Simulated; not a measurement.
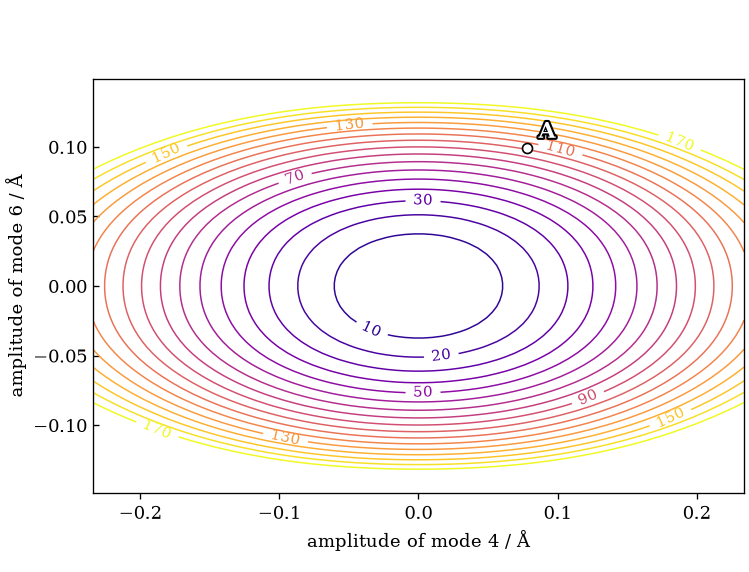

Ti (P6_3/mmc, No. 194; 2 atoms in the cell). The energy is mapped over two normal modes frozen in (zone-centre modes of the 2-atom cell of this scan). Coordinates scanned: (1) amplitude of mode 4 (125 cm⁻¹), largest displacement; (2) amplitude of mode 6 (195 cm⁻¹), largest displacement. Nothing is relaxed (the cell and all other modes fixed). The scan uses a 7 × 7 grid; 16 points were computed and 33 follow by symmetry. Points are written as (first, second). Energies are in meV per cell, from the lowest grid point. All numbers below come from an electronic-structure code, DFT PBEsol, scalar-relativistic, plane waves, PAW. Settings: cutoff 520 eV, k-mesh 18×18×10 in the order of the run's cell vectors, gaussian smearing 0.15 eV, no spin polarisation.

In the figure: contour lines labelled in meV (none above 170), the point A. Between grid points the surface is interpolated.

Which way does the force act at A, and how strong is it?

Answer. A, at (0.078 Å, 0.099 Å), is not a stationary point. The computed force is 350 meV for each Å towards smaller values of the first coordinate and 2000 meV for each Å towards smaller values of the second coordinate.

PAW datasets: the set soft_1.

Run time: the run behind this (2 atoms in its input) took 22 min (wall time) on one thread of Arm Neoverse N1. The command was `dft run input.yaml --threads 1 --pin off --max-ram 2048MiB --backend cpu --events-out ev --progress --plain --runs-dir out`. The host was shared, and the program was a development build.
